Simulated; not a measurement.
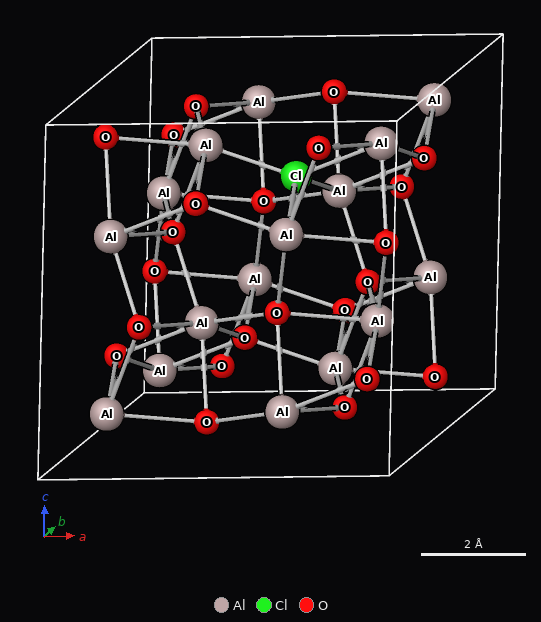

*The structure as given in the input (ball-and-stick view of the cell of the calculation, seen slightly off an axis).*

Near neighbours in the crystal (not all of them lie inside the picture): Al has 6 O at 1.85 to 1.97 Å; Al has 1 Cl at 1.85 to 1.97 Å and 5 O at 1.85 to 1.97 Å; Cl has 4 Al at 1.85 to 1.97 Å; O has 4 Al at 1.85 to 1.97 Å.

Al₁₆ClO₂₃ (charge +1): field-gradient calculation (part 1 of 2)

The run: field-gradient calculation of Al₁₆ClO₂₃ (defect cell, 40 atoms in the cell, total charge +1). Method and program: DFT, PBE, plane waves, PAW, no spin polarisation.

The structure derives from an entry of the Crystallography Open Database. Some settings of this run were made unusual or wrong on purpose.

**Input file**
```yaml
crystal:
  lattice:
    - [-4.7605, -2.7484759565, 4.3318666667]
    - [4.7605, -2.7484759565, 4.3318666667]
    - [0.0, 5.4969519129, 4.3318666667]
  atoms:
    - { symbol: Al, position: [0.35216, 0.35216, 0.35216] }
    - { symbol: Al, position: [0.85216, 0.85216, 0.35216] }
    - { symbol: Al, position: [0.85216, 0.35216, 0.85216] }
    - { symbol: Al, position: [0.35216, 0.85216, 0.85216] }
    - { symbol: Al, position: [0.14784, 0.14784, 0.14784] }
    - { symbol: Al, position: [0.64784, 0.64784, 0.14784] }
    - { symbol: Al, position: [0.64784, 0.14784, 0.64784] }
    - { symbol: Al, position: [0.14784, 0.64784, 0.64784] }
    - { symbol: Al, position: [0.64784, 0.64784, 0.64784] }
    - { symbol: Al, position: [0.14784, 0.14784, 0.64784] }
    - { symbol: Al, position: [0.14784, 0.64784, 0.14784] }
    - { symbol: Al, position: [0.64784, 0.14784, 0.14784] }
    - { symbol: Al, position: [0.85216, 0.85216, 0.85216] }
    - { symbol: Al, position: [0.35216, 0.35216, 0.85216] }
    - { symbol: Al, position: [0.35216, 0.85216, 0.35216] }
    - { symbol: Al, position: [0.85216, 0.35216, 0.35216] }
    - { symbol: Cl, position: [0.59666, 0.40334, 0.75] }
    - { symbol: O, position: [0.09666, 0.90334, 0.75] }
    - { symbol: O, position: [0.09666, 0.40334, 0.25] }
    - { symbol: O, position: [0.59666, 0.90334, 0.25] }
    - { symbol: O, position: [0.75, 0.59666, 0.40334] }
    - { symbol: O, position: [0.25, 0.09666, 0.40334] }
    - { symbol: O, position: [0.25, 0.59666, 0.90334] }
    - { symbol: O, position: [0.75, 0.09666, 0.90334] }
    - { symbol: O, position: [0.40334, 0.75, 0.59666] }
    - { symbol: O, position: [0.90334, 0.25, 0.59666] }
    - { symbol: O, position: [0.90334, 0.75, 0.09666] }
    - { symbol: O, position: [0.40334, 0.25, 0.09666] }
    - { symbol: O, position: [0.40334, 0.59666, 0.25] }
    - { symbol: O, position: [0.90334, 0.09666, 0.25] }
    - { symbol: O, position: [0.90334, 0.59666, 0.75] }
    - { symbol: O, position: [0.40334, 0.09666, 0.75] }
    - { symbol: O, position: [0.25, 0.40334, 0.59666] }
    - { symbol: O, position: [0.75, 0.90334, 0.59666] }
    - { symbol: O, position: [0.75, 0.40334, 0.09666] }
    - { symbol: O, position: [0.25, 0.90334, 0.09666] }
    - { symbol: O, position: [0.59666, 0.25, 0.40334] }
    - { symbol: O, position: [0.09666, 0.75, 0.40334] }
    - { symbol: O, position: [0.09666, 0.25, 0.90334] }
    - { symbol: O, position: [0.59666, 0.75, 0.90334] }
total_charge: 1
kpoints:
  mp_grid: { grid: [3, 3, 3] }
scf:
  occupations: { method: fermi_dirac, width: 2.0 }
  max_iter: 60
hamiltonian:
  xc: pbe
  pseudopotentials: { kind: paw }
output:
  forces: true
  stress: true
  populations: true
  efg:
    quadrupole_moments_barn: { Al: 0.1466, Cl: -0.08112, O: -0.02558 }
    contact_densities: true
```

Command:
```bash
dft run input.yaml --threads 1 --pin off --max-ram 3072MiB --backend cpu --events-out ev --progress --plain --runs-dir out
```

**Log**
```
band count auto-derived: 260 (N_el = 192.0; filled up to band 96; 136 by the electrons, moments and atoms)
Engine: dft, aarch64-unknown-linux-gnu
Pseudopotentials: kind: paw
Pseudopotential: Al, paw, valence charge 3, recommended cutoff 420 eV (normal), Al.paw
Pseudopotential: Cl, paw, valence charge 7, recommended cutoff 420 eV (normal), Cl.paw
Pseudopotential: O, paw, valence charge 6, recommended cutoff 420 eV (normal), O.paw
Functional definition: PBE
  parameter kappa = 0.804
  parameter beta = 0.06672455060314922
  exchange = pbe_x(kappa = kappa, mu = beta*pi^2/3)
  correlation = pbe_c(beta = beta)
Crystal: 40 atoms, lattice volume = 340.072 Å³
Basis set: ecut = 420 eV, 6681 PW (Γ), exchange–correlation on 96×96×96 points (8 copies of the dense FFT grid, shifted against one another)
Bands: 260, of which v1, the nominal top of the filled ones, is band 96 counted from 1 (95 counted from 0)
Symmetry: 2 space group operations
Space group: C2 (ITA 5), of the structure as read, at distance tolerance 7.0e-5 Å
k-points: 10 of 27 (time reversal used)
Non-local potential: Al, projectors of the file, l = 0: 2, l = 1: 2, l = 2: 1
Non-local potential: Cl, projectors of the file, l = 0: 2, l = 1: 2, l = 2: 2
Non-local potential: O, projectors of the file, l = 0: 2, l = 1: 2, l = 2: 1
PAW form: soft (Blöchl's): semilocal exchange-correlation on the pseudo side does not see the compensation charge
PAW one-centre angular grid: Al, 110 points (default); XC on 64 Gauss nodes
PAW one-centre angular grid: Cl, 110 points (default); XC on 64 Gauss nodes
PAW one-centre angular grid: O, 110 points (default); XC on 64 Gauss nodes
Initial density: superposition of atomic densities (neutral atoms scaled as one to the charged cell's electrons: chi_scale 0, normalization atom), corrected by the library's trained network
Initial wavefunctions: pseudopotential atomic-orbital guess
Functional: x = pbe(κ = 0.804, μ = 0.2195149727645171), c = pbe(β = 0.06672455060314922)
SCF iter   1: F=—  HF=-22814.312867 eV  |F-HF|=—  |Δ(HF+E_count)|=         —  Δρ=2.36e-2  dr2=7.54e0  ethr=1.77e-3  ⟨swp⟩=10.5  Hψ=17655  notcnv=0
preconditioner: auto → Resta (q_TF=auto, 2.480 Å⁻¹)  ε∞=2.2  [insulator: Δε(μ)=6.404 eV  Ē_g=25.351 eV  σ=2.000 eV  W_gap=0.63  n_scr=86 (ndim 8)  ℏωp=27.9 eV  f_vac=0.000  D(μ)=4.68/eV (n_scr^D=20)  ε∞_Penn≈2.2]
SCF iter   2: F=—  HF=-22813.027751 eV  |F-HF|=—  |Δ(HF+E_count)|=    1.29e0  Δρ=8.67e-3  dr2=4.06e-1  ethr=1.77e-3  ⟨swp⟩=1.0  Hψ=2990  notcnv=0
SCF iter   3: F=—  HF=-22812.971372 eV  |F-HF|=—  |Δ(HF+E_count)|=   5.64e-2  Δρ=3.62e-3  dr2=4.58e-2  ethr=2.12e-4  ⟨swp⟩=1.0  Hψ=2990  notcnv=0
SCF iter   4: F=—  HF=-22812.969275 eV  |F-HF|=—  |Δ(HF+E_count)|=   2.10e-3  Δρ=3.76e-4  dr2=8.69e-4  ethr=2.39e-5  ⟨swp⟩=2.0  Hψ=3940  notcnv=0
SCF iter   5: F=—  HF=-22812.969253 eV  |F-HF|=—  |Δ(HF+E_count)|=   2.18e-5  Δρ=6.55e-5  dr2=1.23e-5  ethr=4.52e-7  ⟨swp⟩=1.5  Hψ=2631  notcnv=0
SCF iter   6: F=—  HF=-22812.969133 eV  |F-HF|=—  |Δ(HF+E_count)|=   1.20e-4  Δρ=1.65e-5  dr2=1.09e-6  ethr=6.41e-9  ⟨swp⟩=2.3  Hψ=4770  notcnv=0
SCF iter   7: F=-22812.969133 eV  HF=-22812.969133 eV  |F-HF|=4.79e-9  |Δ(HF+E_count)|=   1.93e-7  Δρ=3.97e-6  dr2=5.92e-8  ethr=5.21e-11  ⟨swp⟩=9.8  Hψ=10471  notcnv=0
SCF 1 converged in 7 iterations: F = -22812.969133 eV  dr2 = 5.92e-8
  greatest PAW one-centre occupation: 0.935 electrons in one spin orbital (limit 2), on the Cl atom at site 16 (counted from 0), in its partial waves of l = 0
```

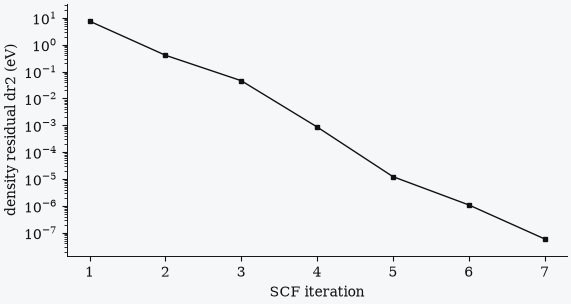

*Convergence of the self-consistent field: density residual dr2 against the SCF iteration.*

The residual falls at every step.

```
SCF converged after 7 iterations
Free energy (F): -22812.969133 eV
Harris-Foulkes:  -22812.969133 eV  (|F-HF|=4.79e-9)
Internal energy: -22738.802672 eV  (E = F + TS)
E sigma→0 (E₀):  -22775.885903 eV
Entropy (-TS):   -74.166461 eV (-1854.162 meV/atom)
Fermi energy:    12.539237 eV
--- Per-component energies (eV) ---
  E_band       = 331.684799
  E_kinetic    = 4757.179156
  E_local      = -7615.983430  (includes V_loc(G=0)·N_el)
  E_nonlocal   = 1297.904056
  E_hartree    = 2798.414123
  E_xc         = -2483.218068
  E_vxc        = -2810.190240  (∫ρ·V_xc dr)
  E_paw        = -11788.757425  (= ΣΔE_a)
  E_vpaw       = -894.114745  (= ΣTr[D̂ρ^β])
  E_aug_tail   = 0.057343  (compensation charges beyond the density's cutoff)
  E_ewald      = -9704.398426
  E_smearing   = -74.166461  (= −TS)
  E_closure    = 0.000000  (closes the sum)
  E_deformation_potential = 19.068605  (in the stress; not in F)
  Σ components = -22812.969133   (vs F -22812.969133, Δ=0.00e0)
--- Forces (eV/Å), atoms counted from 1 ---
  atom   1  Al     0.02811404    -0.03374691     0.24989329
  atom   2  Al    -0.00007964    -0.00267409     0.33815287
  atom   3  Al    -4.15884133    -0.08091008     4.11242716
  atom   4  Al     0.04870324     0.00366452     0.32755523
  atom   5  Al    -0.00007964     0.00267409    -0.33815287
  atom   6  Al     0.02811404     0.03374691    -0.24989329
  atom   7  Al    -4.15884133     0.08091008    -4.11242716
  atom   8  Al     0.04870324    -0.00366452    -0.32755523
  atom   9  Al     4.32505021    -6.61396588     3.69254701
  atom  10  Al    -0.03281612     0.01552467    -0.34702171
  atom  11  Al     0.00810739     0.00386351    -0.33393180
  atom  12  Al    -0.05960220     0.09694084    -0.32645092
  atom  13  Al    -0.03281612    -0.01552467     0.34702171
  atom  14  Al     4.32505021     6.61396588    -3.69254701
  atom  15  Al     0.00810739    -0.00386351     0.33393180
  atom  16  Al    -0.05960220    -0.09694084     0.32645092
  atom  17  Cl     0.23708934     0.00000000     0.00000000
  atom  18  O     -0.06384368     0.00000000     0.00000000
  atom  19  O     -0.06800331     0.00032933    -0.00078703
  atom  20  O     -0.06800331    -0.00032933     0.00078703
  atom  21  O      0.04747965    -0.26517912    -0.00026249
  atom  22  O      0.03439071    -0.06003721     0.00611403
  atom  23  O      0.19922169     0.01941835    -0.00235553
  atom  24  O     -0.44914218     0.24507663    -0.00304832
  atom  25  O      0.19922169    -0.01941835     0.00235553
  atom  26  O     -0.44914218    -0.24507663     0.00304832
  atom  27  O      0.03439071     0.06003721    -0.00611403
  atom  28  O      0.04747965     0.26517912     0.00026249
  atom  29  O      0.06960236     0.00000000     0.00000000
  atom  30  O      0.07767212     0.00000000     0.00000000
  atom  31  O     -0.03253185    -0.26331919     0.41530564
  atom  32  O     -0.03253185     0.26331919    -0.41530564
  atom  33  O      0.11766958     0.05120277    -0.22065838
  atom  34  O     -0.03053341     0.06572979     0.00626077
  atom  35  O     -0.10113533     0.21088142     0.20601998
  atom  36  O     -0.03629664     0.06024204     0.00073511
  atom  37  O     -0.10113533    -0.21088142    -0.20601998
  atom  38  O     -0.03629664    -0.06024204    -0.00073511
  atom  39  O     -0.03053341    -0.06572979    -0.00626077
  atom  40  O      0.11766958    -0.05120277     0.22065838
  max |Σ_I F_I| component: 2.91e-5 eV/Å
--- Stress (GPa, compression-positive) ---
       44.427059       0.000000       0.000000
        0.000000      43.487187      -5.380409
        0.000000      -5.380428      39.322692
  P = ⅓ Tr σ = 42.4123 GPa (424.123 kbar)
--- PAW observables at the nuclei: V_zz in 10²¹ V/m², potentials from the cell's mean, atoms counted from 1 ---
  atom   1  Al V_zz =    +0.431537   η = 0.0363   by run symmetry: allowed   C_q = +1.5297 MHz
            electrostatic potential = -1232.412209 V   contact ρ = 10080.079287 e/Å³
  atom   2  Al V_zz =    +0.448337   η = 0.0160   by run symmetry: allowed   C_q = +1.5893 MHz
            electrostatic potential = -1232.418360 V   contact ρ = 10080.065442 e/Å³
  atom   3  Al V_zz =    -1.416639   η = 0.2829   by run symmetry: allowed   C_q = -5.0217 MHz
            electrostatic potential = -1232.842719 V   contact ρ = 10080.945587 e/Å³
  atom   4  Al V_zz =    +0.454979   η = 0.0654   by run symmetry: allowed   C_q = +1.6128 MHz
            electrostatic potential = -1232.419123 V   contact ρ = 10080.080959 e/Å³
  atom   5  Al V_zz =    +0.448337   η = 0.0160   by run symmetry: allowed   C_q = +1.5893 MHz
            electrostatic potential = -1232.418360 V   contact ρ = 10080.065442 e/Å³
  atom   6  Al V_zz =    +0.431537   η = 0.0363   by run symmetry: allowed   C_q = +1.5297 MHz
            electrostatic potential = -1232.412209 V   contact ρ = 10080.079287 e/Å³
  atom   7  Al V_zz =    -1.416639   η = 0.2829   by run symmetry: allowed   C_q = -5.0217 MHz
            electrostatic potential = -1232.842719 V   contact ρ = 10080.945587 e/Å³
  atom   8  Al V_zz =    +0.454979   η = 0.0654   by run symmetry: allowed   C_q = +1.6128 MHz
            electrostatic potential = -1232.419123 V   contact ρ = 10080.080959 e/Å³
  atom   9  Al V_zz =    -2.190965   η = 0.2946   by run symmetry: allowed   C_q = -7.7665 MHz
            electrostatic potential = -1233.024281 V   contact ρ = 10081.232621 e/Å³
  atom  10  Al V_zz =    +0.451103   η = 0.0301   by run symmetry: allowed   C_q = +1.5991 MHz
            electrostatic potential = -1232.416799 V   contact ρ = 10080.081667 e/Å³
  atom  11  Al V_zz =    +0.448765   η = 0.0143   by run symmetry: allowed   C_q = +1.5908 MHz
            electrostatic potential = -1232.419082 V   contact ρ = 10080.065776 e/Å³
  atom  12  Al V_zz =    +0.456732   η = 0.0787   by run symmetry: allowed   C_q = +1.6190 MHz
            electrostatic potential = -1232.411821 V   contact ρ = 10080.091691 e/Å³
  atom  13  Al V_zz =    +0.451103   η = 0.0301   by run symmetry: allowed   C_q = +1.5991 MHz
            electrostatic potential = -1232.416799 V   contact ρ = 10080.081667 e/Å³
  atom  14  Al V_zz =    -2.190965   η = 0.2946   by run symmetry: allowed   C_q = -7.7665 MHz
            electrostatic potential = -1233.024281 V   contact ρ = 10081.232621 e/Å³
  atom  15  Al V_zz =    +0.448765   η = 0.0143   by run symmetry: allowed   C_q = +1.5908 MHz
            electrostatic potential = -1232.419082 V   contact ρ = 10080.065776 e/Å³
  atom  16  Al V_zz =    +0.456732   η = 0.0787   by run symmetry: allowed   C_q = +1.6190 MHz
            electrostatic potential = -1232.411821 V   contact ρ = 10080.091691 e/Å³
  atom  17  Cl V_zz =    -2.388881   η = 0.1402   by run symmetry: allowed   C_q = +4.6857 MHz
            electrostatic potential = -1779.008961 V   contact ρ = 24089.941092 e/Å³
  atom  18  O  V_zz =    -2.897855   η = 0.4663   by run symmetry: allowed   C_q = +1.7924 MHz
            electrostatic potential = -625.617801 V   contact ρ = 2156.608395 e/Å³
  atom  19  O  V_zz =    -2.893555   η = 0.4723   by run symmetry: allowed   C_q = +1.7897 MHz
            electrostatic potential = -625.613762 V   contact ρ = 2156.604190 e/Å³
  atom  20  O  V_zz =    -2.893555   η = 0.4723   by run symmetry: allowed   C_q = +1.7897 MHz
            electrostatic potential = -625.613762 V   contact ρ = 2156.604190 e/Å³
  atom  21  O  V_zz =    -2.897716   η = 0.4444   by run symmetry: allowed   C_q = +1.7923 MHz
            electrostatic potential = -625.615228 V   contact ρ = 2156.659846 e/Å³
  atom  22  O  V_zz =    -2.894067   η = 0.4760   by run symmetry: allowed   C_q = +1.7900 MHz
            electrostatic potential = -625.614720 V   contact ρ = 2156.604921 e/Å³
  atom  23  O  V_zz =    -2.841921   η = 0.4750   by run symmetry: allowed   C_q = +1.7578 MHz
            electrostatic potential = -625.615220 V   contact ρ = 2156.639579 e/Å³
  atom  24  O  V_zz =    -2.862001   η = 0.4992   by run symmetry: allowed   C_q = +1.7702 MHz
            electrostatic potential = -625.599222 V   contact ρ = 2156.724352 e/Å³
  atom  25  O  V_zz =    -2.841921   η = 0.4750   by run symmetry: allowed   C_q = +1.7578 MHz
            electrostatic potential = -625.615220 V   contact ρ = 2156.639579 e/Å³
  atom  26  O  V_zz =    -2.862001   η = 0.4992   by run symmetry: allowed   C_q = +1.7702 MHz
            electrostatic potential = -625.599222 V   contact ρ = 2156.724352 e/Å³
  atom  27  O  V_zz =    -2.894067   η = 0.4760   by run symmetry: allowed   C_q = +1.7900 MHz
            electrostatic potential = -625.614720 V   contact ρ = 2156.604921 e/Å³
  atom  28  O  V_zz =    -2.897716   η = 0.4444   by run symmetry: allowed   C_q = +1.7923 MHz
            electrostatic potential = -625.615228 V   contact ρ = 2156.659846 e/Å³
  atom  29  O  V_zz =    -2.883771   η = 0.4704   by run symmetry: allowed   C_q = +1.7837 MHz
            electrostatic potential = -625.610325 V   contact ρ = 2156.613851 e/Å³
  atom  30  O  V_zz =    -2.892994   η = 0.4668   by run symmetry: allowed   C_q = +1.7894 MHz
            electrostatic potential = -625.612186 V   contact ρ = 2156.603192 e/Å³
  atom  31  O  V_zz =    -2.829913   η = 0.4428   by run symmetry: allowed   C_q = +1.7504 MHz
            electrostatic potential = -625.626776 V   contact ρ = 2156.713075 e/Å³
  atom  32  O  V_zz =    -2.829913   η = 0.4428   by run symmetry: allowed   C_q = +1.7504 MHz
            electrostatic potential = -625.626776 V   contact ρ = 2156.713075 e/Å³
  atom  33  O  V_zz =    -2.740636   η = 0.5026   by run symmetry: allowed   C_q = +1.6951 MHz
            electrostatic potential = -625.590037 V   contact ρ = 2156.695449 e/Å³
  atom  34  O  V_zz =    -2.901726   η = 0.4699   by run symmetry: allowed   C_q = +1.7948 MHz
            electrostatic potential = -625.614440 V   contact ρ = 2156.598688 e/Å³
  atom  35  O  V_zz =    -2.866685   η = 0.4667   by run symmetry: allowed   C_q = +1.7731 MHz
            electrostatic potential = -625.593656 V   contact ρ = 2156.668382 e/Å³
  atom  36  O  V_zz =    -2.895994   η = 0.4716   by run symmetry: allowed   C_q = +1.7912 MHz
            electrostatic potential = -625.615780 V   contact ρ = 2156.601635 e/Å³
  atom  37  O  V_zz =    -2.866685   η = 0.4667   by run symmetry: allowed   C_q = +1.7731 MHz
            electrostatic potential = -625.593656 V   contact ρ = 2156.668382 e/Å³
  atom  38  O  V_zz =    -2.895994   η = 0.4716   by run symmetry: allowed   C_q = +1.7912 MHz
            electrostatic potential = -625.615780 V   contact ρ = 2156.601635 e/Å³
  atom  39  O  V_zz =    -2.901726   η = 0.4699   by run symmetry: allowed   C_q = +1.7948 MHz
            electrostatic potential = -625.614440 V   contact ρ = 2156.598688 e/Å³
  atom  40  O  V_zz =    -2.740636   η = 0.5026   by run symmetry: allowed   C_q = +1.6951 MHz
            electrostatic potential = -625.590037 V   contact ρ = 2156.695449 e/Å³
--- Band table (eV; the first three rows and the last of 10) ---
```

The run behind this (40 atoms in its input) needed 2.8 min (wall time) on one thread of Arm Neoverse V1. The host was shared with other jobs. The program was a development build.
